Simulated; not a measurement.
GW calculation of F (part 1 of 3)

- system: F (C2/c, 4 atoms in the cell)
- method: G0W0 on r2SCAN, plane waves, PAW, no spin polarisation

The structure derives from a Materials Project entry. The geometry comes from this level: r2scan-rvv10. It belongs to a series of runs on one base structure; here: k mesh. Figures and captions count atoms from 1; the log counts them from 0 in places.

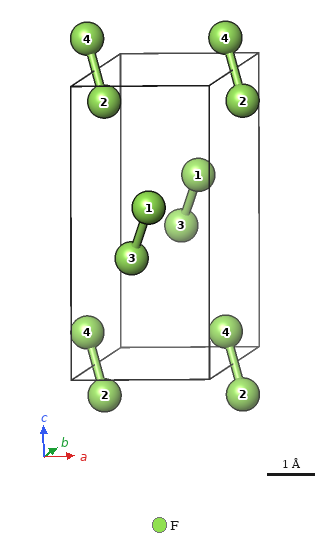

Fig. 1: The structure as given in the input (ball-and-stick view of the cell of the calculation, seen slightly off an axis; atoms are numbered from 1 in the order of the input). Near neighbours in the crystal (not all of them lie inside the picture): F has 1 F at 1.40 Å.

## Input file
```yaml
crystal:
  lattice:
    - [2.4590846322, -1.6304915448, 0.1027363721]
    - [2.4590846322, 1.6304915448, 0.1027363721]
    - [-0.2949133254, 0.0, 6.4767023884]
  atoms:
    - { symbol: F, position: [0.5962743364, 0.9035515038, 0.5965946333] }
    - { symbol: F, position: [0.0964484962, 0.4037256636, 0.9034053667] }
    - { symbol: F, position: [0.4037256636, 0.0964484962, 0.4034053667] }
    - { symbol: F, position: [0.9035515038, 0.5962743364, 0.0965946333] }
kpoints:
  mp_grid: { grid: [8, 8, 4] }
hamiltonian:
  xc: r2scan
scf:
  occupations: { method: fixed }
gw:
  n_empty_bands: 84
  ecut_chi: 80
  qp_bands: [v2, c2]
  qp_kpoints: band_edges
  screening: { model: contour_deformation }
```

Command:
```bash
dft run input.yaml --threads 2 --pin off --max-ram 3686MiB --backend cpu --events-out ev --progress --plain --runs-dir out
```

## The program's output
```
Engine: dft, aarch64-unknown-linux-gnu
Pseudopotentials: kind: paw
Pseudopotential: F, paw, valence charge 7, recommended cutoff 500 eV (meta_gga), F.paw
Functional definition: r2SCAN
  parameter k0 = 0.174
  parameter k1 = 0.065
  parameter a1 = 4.9479
  exchange = r2scan_x(k0 = k0, k1 = k1, a1 = a1)
  correlation = r2scan_c
Crystal: 4 atoms, lattice volume = 52.036 Å³
Basis set: ecut = 500 eV, 1311 PW (Γ), exchange–correlation on 96×96×192 points (64 copies of the dense FFT grid, shifted against one another)
Bands: 18, of which v1, the nominal top of the filled ones, is band 14 counted from 1 (13 counted from 0)
Symmetry: 4 space group operations
Space group: C2/c (ITA 15), of the structure as read, at distance tolerance 3.7e-5 Å
k-points: 78 of 256
Non-local potential: F, projectors of the file, l = 0: 2, l = 1: 2, l = 2: 1
PAW form: soft (Blöchl's): semilocal exchange-correlation on the pseudo side does not see the compensation charge
PAW frozen core: F, regenerated for the run's functional (the file was generated under x = pbe(κ = 0.804, μ = 0.2195149727645171), c = pbe(β = 0.06672455060314922))
PAW one-centre angular grid: F, 302 points (default); XC on 160 Gauss nodes
Initial density: superposition of atomic densities (neutral atoms: chi_scale 0, normalization atom), corrected by the library's trained network
Initial wavefunctions: pseudopotential atomic-orbital guess
Functional: x = r2scan, c = r2scan; τ floored in thin density (d = 2e-4 eV/Å³)
SCF iter   1: F=—  HF=-3227.583387 eV  |F-HF|=—  |Δ(HF+E_count)|=         —  Δρ=7.08e-3  dr2=7.99e-3  dr2_τ=2.32e-1  ethr=1.77e-3  ⟨swp⟩=4.9  Hψ=5862  notcnv=0  defer=156
preconditioner: auto → none  [insulator: Δε(μ)=3.804 eV  Ē_g=18.362 eV  n_scr=8 (ndim 8)  ℏωp=27.2 eV  f_vac=0.194  ε∞_Penn≈3.2]
SCF iter   2: F=—  HF=-3227.603608 eV  |F-HF|=—  |Δ(HF+E_count)|=   2.02e-2  Δρ=3.63e-3  dr2=1.25e-3  dr2_τ=5.01e-4  ethr=2.85e-5  ⟨swp⟩=2.0  Hψ=3276  notcnv=0  defer=156
SCF iter   3: F=—  HF=-3227.604342 eV  |F-HF|=—  |Δ(HF+E_count)|=   7.34e-4  Δρ=9.21e-4  dr2=1.49e-4  dr2_τ=4.14e-5  ethr=4.46e-6  ⟨swp⟩=3.0  Hψ=2652  notcnv=0  defer=156
SCF iter   4: F=—  HF=-3227.604402 eV  |F-HF|=—  |Δ(HF+E_count)|=   5.99e-5  Δρ=8.62e-5  dr2=1.45e-6  dr2_τ=6.92e-7  ethr=5.31e-7  ⟨swp⟩=2.0  Hψ=2340  notcnv=0  defer=156
iter 5 did not close the SCF: its close was put off for the readings that it lacked (scf_convergence_deferred on its scf_iter line)
SCF iter   5: F=-3227.604403 eV  HF=-3227.604403 eV  |F-HF|=4.55e-8  |Δ(HF+E_count)|=   1.21e-6  Δρ=1.94e-5  dr2=5.46e-8  dr2_τ=2.55e-8  ethr=5.19e-9  ⟨swp⟩=2.0  Hψ=2452  notcnv=0
SCF iter   6: F=-3227.604403 eV  HF=-3227.604403 eV  |F-HF|=1.52e-9  |Δ(HF+E_count)|=   6.14e-8  Δρ=4.72e-6  dr2=3.87e-9  dr2_τ=1.60e-9  ethr=1.95e-10  ⟨swp⟩=3.1  Hψ=5366  notcnv=0
SCF 1 converged in 6 iterations: F = -3227.604403 eV  dr2 = 3.87e-9
  greatest PAW one-centre occupation: 0.942 electrons in one spin orbital (limit 2), on the F atom at site 3 (counted from 0), in its partial waves of l = 0
NSCF: frozen V_eff on 78 k-points
G₀W₀ screening: q 1/78
G₀W₀ screening: q 2/78 (q-point 4)
G₀W₀ screening: q 3/78 (q-point 5)
G₀W₀ screening: q 4/78 (q-point 6)
G₀W₀ screening: q 5/78 (q-point 7)
G₀W₀ screening: q 6/78 (q-point 8)
G₀W₀ screening: q 7/78 (q-point 9)
G₀W₀ screening: q 8/78 (q-point 10)
G₀W₀ screening: q 9/78 (q-point 11)
G₀W₀ screening: q 10/78 (q-point 12)
G₀W₀ screening: q 11/78 (q-point 13)
G₀W₀ screening: q 12/78 (q-point 14)
G₀W₀ screening: q 13/78 (q-point 15)
G₀W₀ screening: q 14/78 (q-point 17)
G₀W₀ screening: q 15/78 (q-point 23)
G₀W₀ screening: q 16/78 (q-point 24)
G₀W₀ screening: q 17/78 (q-point 25)
G₀W₀ screening: q 18/78 (q-point 26)
G₀W₀ screening: q 19/78 (q-point 27)
G₀W₀ screening: q 20/78 (q-point 28)
G₀W₀ screening: q 21/78 (q-point 29)
G₀W₀ screening: q 22/78 (q-point 30)
G₀W₀ screening: q 23/78 (q-point 31)
G₀W₀ screening: q 24/78 (q-point 32)
G₀W₀ screening: q 25/78 (q-point 33)
G₀W₀ screening: q 26/78 (q-point 34)
G₀W₀ screening: q 27/78 (q-point 35)
G₀W₀ screening: q 28/78 (q-point 36)
G₀W₀ screening: q 29/78 (q-point 37)
G₀W₀ screening: q 30/78 (q-point 38)
G₀W₀ screening: q 31/78 (q-point 39)
G₀W₀ screening: q 32/78 (q-point 40)
G₀W₀ screening: q 33/78 (q-point 41)
G₀W₀ screening: q 34/78 (q-point 42)
G₀W₀ screening: q 35/78 (q-point 44)
G₀W₀ screening: q 36/78 (q-point 50)
G₀W₀ screening: q 37/78 (q-point 51)
G₀W₀ screening: q 38/78 (q-point 52)
G₀W₀ screening: q 39/78 (q-point 53)
G₀W₀ screening: q 40/78 (q-point 54)
G₀W₀ screening: q 41/78 (q-point 55)
G₀W₀ screening: q 42/78 (q-point 56)
G₀W₀ screening: q 43/78 (q-point 57)
G₀W₀ screening: q 44/78 (q-point 58)
G₀W₀ screening: q 45/78 (q-point 59)
G₀W₀ screening: q 46/78 (q-point 60)
G₀W₀ screening: q 47/78 (q-point 61)
G₀W₀ screening: q 48/78 (q-point 63)
G₀W₀ screening: q 49/78 (q-point 69)
G₀W₀ screening: q 50/78 (q-point 70)
G₀W₀ screening: q 51/78 (q-point 71)
G₀W₀ screening: q 52/78 (q-point 72)
G₀W₀ screening: q 53/78 (q-point 74)
G₀W₀ screening: q 54/78 (q-point 2)
G₀W₀ screening: q 55/78 (q-point 16)
G₀W₀ screening: q 56/78 (q-point 18)
G₀W₀ screening: q 57/78 (q-point 19)
G₀W₀ screening: q 58/78 (q-point 20)
G₀W₀ screening: q 59/78 (q-point 21)
G₀W₀ screening: q 60/78 (q-point 22)
G₀W₀ screening: q 61/78 (q-point 43)
G₀W₀ screening: q 62/78 (q-point 45)
G₀W₀ screening: q 63/78 (q-point 46)
G₀W₀ screening: q 64/78 (q-point 47)
G₀W₀ screening: q 65/78 (q-point 48)
G₀W₀ screening: q 66/78 (q-point 49)
G₀W₀ screening: q 67/78 (q-point 62)
G₀W₀ screening: q 68/78 (q-point 64)
G₀W₀ screening: q 69/78 (q-point 65)
G₀W₀ screening: q 70/78 (q-point 66)
G₀W₀ screening: q 71/78 (q-point 67)
G₀W₀ screening: q 72/78 (q-point 68)
G₀W₀ screening: q 73/78
G₀W₀ screening: q 74/78 (q-point 75)
G₀W₀ screening: q 75/78 (q-point 77)
G₀W₀ screening: q 76/78 (q-point 3)
G₀W₀ screening: q 77/78 (q-point 76)
G₀W₀ screening: q 78/78
G₀W₀ self-energy: k 1/78
G₀W₀ self-energy: k 2/78
G₀W₀ self-energy: k 3/78
G₀W₀ self-energy: k 4/78
G₀W₀ self-energy: k 5/78
G₀W₀ self-energy: k 6/78
G₀W₀ self-energy: k 7/78
G₀W₀ self-energy: k 8/78
G₀W₀ self-energy: k 9/78
G₀W₀ self-energy: k 10/78
G₀W₀ self-energy: k 11/78
G₀W₀ self-energy: k 12/78
G₀W₀ self-energy: k 13/78
G₀W₀ self-energy: k 14/78
G₀W₀ self-energy: k 15/78
G₀W₀ self-energy: k 16/78
G₀W₀ self-energy: k 17/78
G₀W₀ self-energy: k 18/78
G₀W₀ self-energy: k 19/78
G₀W₀ self-energy: k 20/78
G₀W₀ self-energy: k 21/78
G₀W₀ self-energy: k 22/78
G₀W₀ self-energy: k 23/78
G₀W₀ self-energy: k 24/78
G₀W₀ self-energy: k 25/78
G₀W₀ self-energy: k 26/78
G₀W₀ self-energy: k 27/78
G₀W₀ self-energy: k 28/78
G₀W₀ self-energy: k 29/78
G₀W₀ self-energy: k 30/78
G₀W₀ self-energy: k 31/78
G₀W₀ self-energy: k 32/78
G₀W₀ self-energy: k 33/78
G₀W₀ self-energy: k 34/78
G₀W₀ self-energy: k 35/78
G₀W₀ self-energy: k 36/78
G₀W₀ self-energy: k 37/78
G₀W₀ self-energy: k 38/78
G₀W₀ self-energy: k 39/78
G₀W₀ self-energy: k 40/78
G₀W₀ self-energy: k 41/78
G₀W₀ self-energy: k 42/78
G₀W₀ self-energy: k 43/78
G₀W₀ self-energy: k 44/78
G₀W₀ self-energy: k 45/78
G₀W₀ self-energy: k 46/78
G₀W₀ self-energy: k 47/78
G₀W₀ self-energy: k 48/78
G₀W₀ self-energy: k 49/78
G₀W₀ self-energy: k 50/78
G₀W₀ self-energy: k 51/78
G₀W₀ self-energy: k 52/78
G₀W₀ self-energy: k 53/78
G₀W₀ self-energy: k 54/78
G₀W₀ self-energy: k 55/78
G₀W₀ self-energy: k 56/78
G₀W₀ self-energy: k 57/78
G₀W₀ self-energy: k 58/78
G₀W₀ self-energy: k 59/78
G₀W₀ self-energy: k 60/78
G₀W₀ self-energy: k 61/78
G₀W₀ self-energy: k 62/78
G₀W₀ self-energy: k 63/78
G₀W₀ self-energy: k 64/78
G₀W₀ self-energy: k 65/78
G₀W₀ self-energy: k 66/78
G₀W₀ self-energy: k 67/78
G₀W₀ self-energy: k 68/78
G₀W₀ self-energy: k 69/78
G₀W₀ self-energy: k 70/78
G₀W₀ self-energy: k 71/78
G₀W₀ self-energy: k 72/78
G₀W₀ self-energy: k 73/78
G₀W₀ self-energy: k 74/78
G₀W₀ self-energy: k 75/78
G₀W₀ self-energy: k 76/78
G₀W₀ self-energy: k 77/78
G₀W₀ self-energy: k 78/78
NSCF: frozen V_eff on 1 k-points
NSCF: frozen V_eff on 1 k-points
NSCF: frozen V_eff on 1 k-points
SCF converged after 6 iterations
Free energy (F): -3227.604403 eV
Harris-Foulkes:  -3227.604403 eV  (|F-HF|=1.52e-9)
Internal energy: -3227.604403 eV  (E = F + TS)
E sigma→0 (E₀):  -3227.604403 eV
Fermi energy:    -2.894672 eV
--- Per-component energies (eV) ---
  E_band       = -321.728395
  E_kinetic    = 813.769906
  E_local      = -2593.636844  (includes V_loc(G=0)·N_el)
  E_nonlocal   = 291.756056
  E_hartree    = 928.426449
  E_xc         = -309.615238
  E_vxc        = -455.362750  (∫ρ·V_xc dr)
  E_paw        = -806.294814  (= ΣΔE_a)
  E_vpaw       = -269.473928  (= ΣTr[D̂ρ^β])
  E_aug_tail   = 0.003812  (compensation charges beyond the density's cutoff)
  E_vtau       = 34.359477  (kinetic-family band-sum trace: ∫τ·v_τ [+ j·A + Jᵃ·Aᵃ] dr)
  E_ewald      = -1551.888165
  E_core_change = -0.125566  (= ΣΔE_core)
  E_smearing   = -0.000000  (= −TS)
  E_closure    = -0.000000  (closes the sum)
  Σ components = -3227.604403   (vs F -3227.604403, Δ=0.00e0)
--- Band table (eV; the first three rows and the last of 78) ---
  k-point 0: bands = ["-29.2429", "-29.0436", "-22.7324", "-22.1914", "-9.6032", "-8.5557", "-6.3547", "-6.3072", "-6.0989", "-6.0646", "-3.3835", "-3.0750", "-2.9158", "-2.8947", "0.9481", "2.0559", "8.1264", "10.7431"]
  k-point 1: bands = ["-29.2151", "-29.0743", "-22.6539", "-22.2715", "-9.4659", "-8.7329", "-6.3232", "-6.2783", "-6.0940", "-6.0697", "-3.3580", "-3.1346", "-2.9128", "-2.8978", "1.0987", "1.8760", "8.4071", "10.0524"]
  k-point 2: bands = ["-29.1461", "-29.1461", "-22.4635", "-22.4635", "-9.1178", "-9.1178", "-6.2724", "-6.2724", "-6.0819", "-6.0819", "-3.2630", "-3.2630", "-2.9053", "-2.9053", "1.4732", "1.4732", "9.1232", "9.1232"]
  k-point 77: bands = ["-28.9264", "-28.9264", "-22.3359", "-22.3359", "-9.0151", "-9.0151", "-7.5175", "-7.5175", "-6.5817", "-6.5817", "-3.4450", "-3.4450", "-3.3606", "-3.3606", "1.6010", "1.6010", "13.9775", "13.9775"]
```

The run behind this (4 atoms in its input) took 7.8 min of wall time on 2 threads of Arm Neoverse V1, with a peak memory of 0.66 GiB. The host was shared, so the time is rough. The program was a development build.
